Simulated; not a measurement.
Given this structure:

Space group Fd-3m:1 (No. 227). a = 5.434 Å, b = 5.434 Å, c = 5.434 Å, α = 90.00°, β = 90.00°, γ = 90.00°
```tsv
atom	site	symmetry	x	y	z
Si	8a	-43m	0.2500	0.7500	0.7500
```

**Summarise the structure in words.**

The element is silicon. Space group Fd-3m (No. 227), lattice face-centred cubic. Its structure type: diamond. The cell holds eight atoms. Si sits among four Si in a tetrahedral arrangement at 2.35 Å. The bonds build a three-dimensional framework.

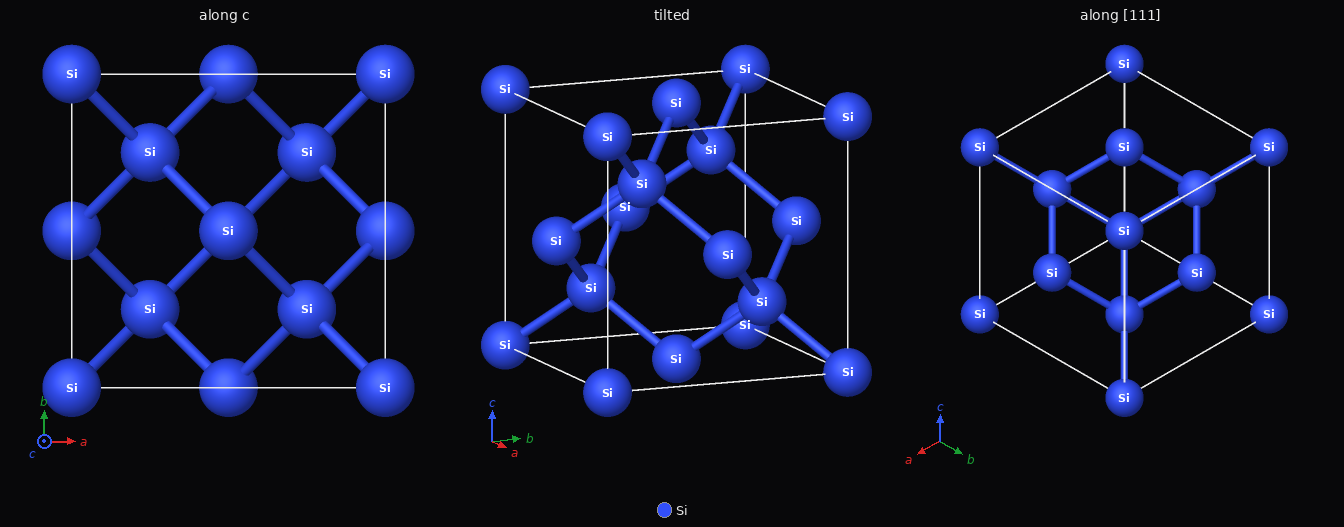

Structure drawing (ball-and-stick), viewed along the c axis, slightly off an axis and along [111]. Atoms at the boundary of the conventional unit cell (the box) are drawn once for each face, edge or corner they touch.

Provenance: a structure listed in the Materials Project. Earlier steps of the study, as a rule a relaxation of our own, may have changed the cell and positions, so they can lie some per cent off the listed ones. It was run through an electronic-structure code as a DFT input.

Timing: a run of the calculation behind this (2 atoms in its input) took 1.6 s of wall time on 4 threads of Arm Neoverse V2, with a peak memory of 0.3 GiB. The host was shared with other jobs. The program was a development build.
